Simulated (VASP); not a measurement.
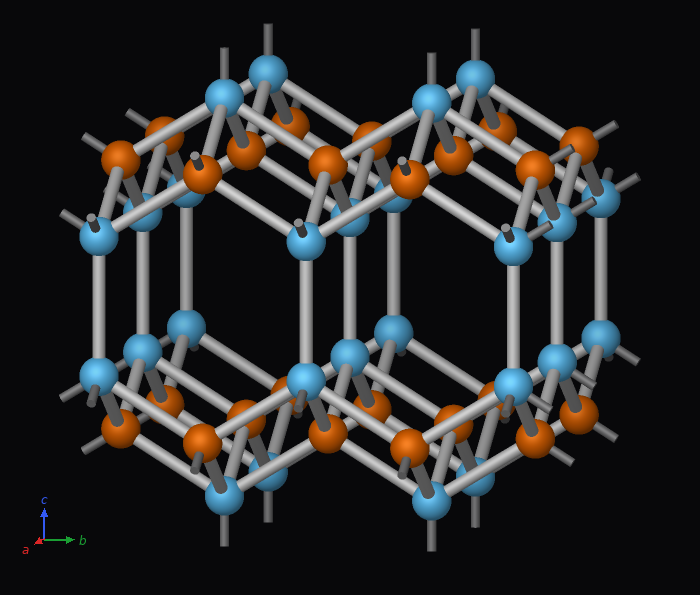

A cut-out of a periodic net derived from a crystal structure. Nodes are coloured by topological kind. Edges to nodes outside the piece are drawn as stubs.

> What net is this?

A binodal (4,5)-connected, three-periodic net. It is the tcs net, known from the Cr-Si framework of the ThCr2Si2 type with its Si-Si bonds.

> Give point symbol and coordination sequence of each kind of node.

4-connected node: 4⁴·6², sequence 4, 12, 26, 40, 64; 5-connected node: 4⁴·6⁶, sequence 5, 12, 24, 44, 65.

Where the net comes from. GdCo2Ge2 (space group I4/mmm, No. 139): a cell listed in the Materials Project, as set up for an electronic-structure calculation. Bonds are taken as Co–Ge below 2.6 Å and Ge–Ge below 3 Å; Gd is left out of the net, as the electropositive filling of the structure. Simplification: prune 0- and 1-connected atoms, fold 2-connected ones into links. Co is a 4-connected node; Ge is a 5-connected node, in the ratio 1:1.

Timing: the PBE single point behind this (5 atoms in its input) needed 61 min (wall time) on one MPI rank of Intel Xeon 6975P-C (Granite Rapids). The command was `mpirun -np 1 vasp_std > vasp.out`. The host was shared with other jobs, which can slow a run.
